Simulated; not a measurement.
## ZrS: 7 runs along one coordinate

System: ZrS (I4mm, 2 atoms in the cell).
Method: DFT PBEsol, scalar-relativistic, plane waves, PAW, no spin polarisation.

The 7 runs differ only in the geometry, by a shift of atoms along one path in a fixed cell. The shift s is measured from run 4: Zr1 moves along the Cartesian direction (0.00, 0.00, −1.00). The structure derives from an entry of the Crystallography Open Database.

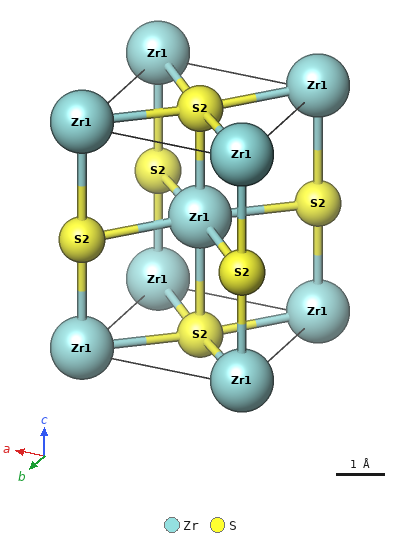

Figure 1. The structure of run 4 (ball-and-stick view of the cell 2 times as large as that of the calculation, set on its symmetry axes, seen at an oblique angle; atoms are numbered from 1 in the order of the input).

**Input of run 4**
```yaml
crystal:
  lattice:
    - [0.0, 2.625, 2.625]
    - [2.625, 0.0, 2.625]
    - [2.625, 2.625, 0.0]
  atoms:
    - { symbol: Zr, position: [-0.0214285714, -0.0214285714, 0.0214285714] }
    - { symbol: S, position: [0.5, 0.5, 0.5] }
basis:
  ecutwfc: 420
kpoints:
  mp_grid: { grid: [16, 16, 16] }
hamiltonian:
  xc: pbesol
scf:
  occupations: { method: gaussian, width: 0.15 }
output:
  forces: true
  stress: true
  eigenvalues: true
```

Run 5 differs from it as follows:
```diff
-    - { symbol: Zr, position: [-0.0214285714, -0.0214285714, 0.0214285714] }
+    - { symbol: Zr, position: [-0.0357142857, -0.0357142857, 0.0357142857] }
```

**Results, with one run withheld**

```tsv
run	shift s of Zr1 (Å)	free energy per atom, from the lowest run given (meV)	pressure (GPa)	force along the path (eV/Å)
1	−0.4125	130.04	−0.82	2.300
2	−0.2625	20.64	−5.11	0.782
3	−0.0375	0.00	−6.13	−0.340
4	0.0000	8.25	−5.71	−0.545
5	0.0750	?	?	?
6	0.1125	61.04	−3.38	−1.422
7	0.1500	91.46	−2.20	−1.830
```

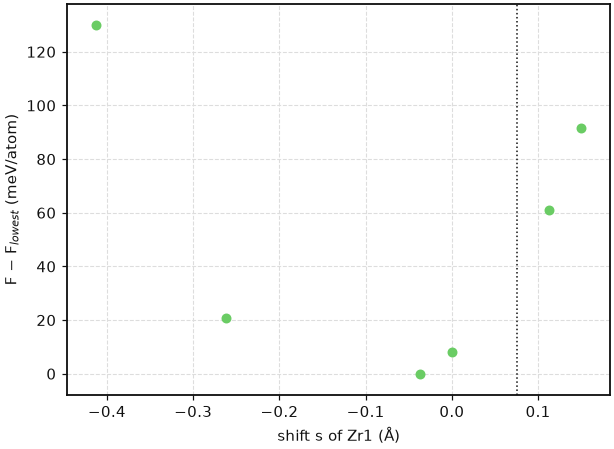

Figure 2. Free energy per atom of the runs given; the dotted line marks run 5.

What should run 5 give?

A cubic polynomial in the coordinate, fitted to the 6 runs given, misses them by at most 2.89 meV per atom. With x = s + 0.0750, it reads F = −8.7616 + 127.24 x + 1462.1 x² − 389.84 x³ (meV per atom). At run 5 it gives 41.91 meV per atom, and the run itself gives 37.84. The slope of the fit gives a force −dF/ds of −1.079 eV/Å along the path (summed over the atoms that move), and the printed forces give −1.064 eV/Å. The fit has its minimum at s = −0.1178 Å.

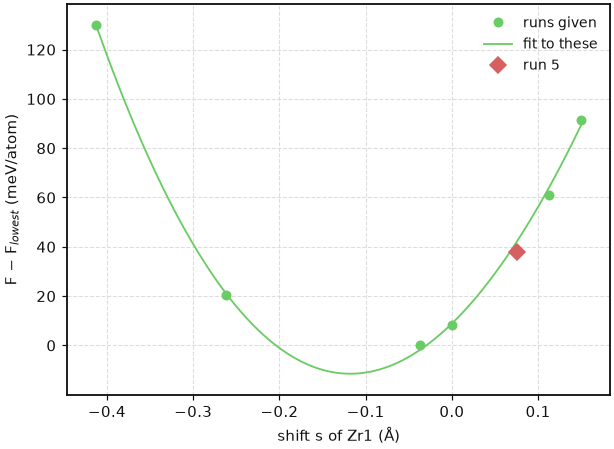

Figure 3. The fit and the withheld run.

**Output, shortened to warnings, some set-up lines, iterations and results (run 5)**
```
Basis set: ecut = 420 eV, 725 PW (Γ), exchange–correlation on 50×50×50 points (8 copies of the dense FFT grid, shifted against one another)
Symmetry: 8 space group operations
k-points: 349 of 4096 (time reversal used)
Initial density: superposition of atomic densities (neutral atoms: chi_scale 0, normalization atom), corrected by the library's trained network
[...]
SCF iter   1: F=—  HF=-5016.492532 eV  |F-HF|=—  |Δ(HF+E_count)|=         —  Δρ=3.97e-3  dr2=6.63e-3  ethr=1.77e-3  ⟨swp⟩=5.5  Hψ=56800  notcnv=0
SCF iter   2: F=—  HF=-5016.489521 eV  |F-HF|=—  |Δ(HF+E_count)|=   3.01e-3  Δρ=2.54e-3  dr2=2.71e-3  ethr=3.68e-5  ⟨swp⟩=1.4  Hψ=9074  notcnv=0
SCF iter   3: F=—  HF=-5016.488781 eV  |F-HF|=—  |Δ(HF+E_count)|=   7.40e-4  Δρ=5.39e-4  dr2=6.57e-5  ethr=1.51e-5  ⟨swp⟩=2.1  Hψ=7010  notcnv=0
SCF iter   4: F=—  HF=-5016.488789 eV  |F-HF|=—  |Δ(HF+E_count)|=   8.16e-6  Δρ=2.20e-4  dr2=1.17e-5  ethr=3.65e-7  ⟨swp⟩=2.2  Hψ=7847  notcnv=0
SCF iter   5: F=—  HF=-5016.488788 eV  |F-HF|=—  |Δ(HF+E_count)|=   6.88e-7  Δρ=3.56e-5  dr2=5.23e-7  ethr=6.50e-8  ⟨swp⟩=2.4  Hψ=8226  notcnv=0
SCF iter   6: F=-5016.488788 eV  HF=-5016.488788 eV  |F-HF|=8.25e-9  |Δ(HF+E_count)|=   6.44e-8  Δρ=7.11e-6  dr2=1.98e-8  ethr=5.56e-10  ⟨swp⟩=7.2  Hψ=25399  notcnv=0
SCF 1 converged in 6 iterations: F = -5016.488788 eV  dr2 = 1.98e-8
SCF converged after 6 iterations
Free energy (F): -5016.488788 eV
Harris-Foulkes:  -5016.488788 eV  (|F-HF|=8.25e-9)
Internal energy: -5016.475106 eV  (E = F + TS)
E sigma→0 (E₀):  -5016.481947 eV
Entropy (-TS):   -0.013683 eV (-6.841 meV/atom)
Fermi energy:    14.419670 eV
--- Per-component energies (eV) ---
  E_band       = -73.972255
  E_kinetic    = 444.345366
  E_local      = -704.693808  (includes V_loc(G=0)·N_el)
  E_nonlocal   = 109.615039
  E_hartree    = 222.010045
  E_xc         = -258.749652
  E_vxc        = -280.690043  (∫ρ·V_xc dr)
  E_paw        = -3484.394960  (= ΣΔE_a)
  E_vpaw       = -86.571386  (= ΣTr[D̂ρ^β])
  E_aug_tail   = 0.000026  (compensation charges beyond the density's cutoff)
  E_ewald      = -1344.834831
  E_core_change = 0.227670  (= ΣΔE_core)
  E_smearing   = -0.013683  (= −TS)
  E_closure    = 0.000000  (closes the sum)
  Σ components = -5016.488788   (vs F -5016.488788, Δ=0.00e0)
--- Forces (eV/Å), atoms counted from 1 ---
  atom   1  Zr     0.00000000     0.00000000     1.06401762
  atom   2  S      0.00000000     0.00000000    -1.06405058
  max |Σ_I F_I| component: 3.30e-5 eV/Å
--- Stress (GPa, compression-positive) ---
       -6.913180       0.000000       0.000000
        0.000000      -6.913180       0.000000
        0.000000       0.000000       0.811018
  P = ⅓ Tr σ = -4.3384 GPa (-43.384 kbar)
```

Timing: 7 timed runs behind this (PBEsol single point; inputs of 2 atoms) needed 5.3 to 8.2 s of wall time each (median 7.4 s), on one thread (processor not recorded). The program was a development build.
